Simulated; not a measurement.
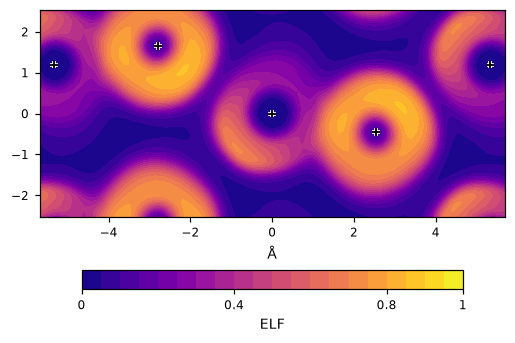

The ELF on a plane through atoms (crosses mark nuclei in the plane).

All numbers below come from DFT, PBE, plane-wave PAW, default files, scalar-relativistic.

Candidates:
A. SiNi, a = 5.10 Å, b = 3.29 Å, c = 5.53 Å, α = 90.00°, β = 90.00°, γ = 90.00°. Space group Pnma; computed pressure about 10 GPa in this cell; the program warned that a starting moment wasn't kept; spin-polarised, but the moments vanished.
B. GeSe, a = 10.67 Å, b = 3.80 Å, c = 4.34 Å, α = 90.00°, β = 90.00°, γ = 90.00°. Space group Pnma; computed pressure about 3 GPa in this cell.
C. Bi₄Te₃, a = 4.45 Å, b = 4.45 Å, c = 41.89 Å, α = 90.00°, β = 90.00°, γ = 120.00°. Space group R-3m; not relaxed (largest force 0.4 eV/Å).

Q: Which candidate gave the map?

A: Candidate B: GeSe on the (010) plane of the conventional cell, which holds Ge and Se. Ge–Se (2.58 Å): the ELF is about 0.65 at the midpoint.

Time and hardware: 3 timed runs behind this (inputs of 7 to 8 atoms) needed 2.7 to 8.2 min of wall time each, on one thread of Intel Xeon 6975P-C (Granite Rapids) or Intel Xeon Platinum 8259CL (Skylake/Cascade Lake). The hosts were shared, and the program was a development build.
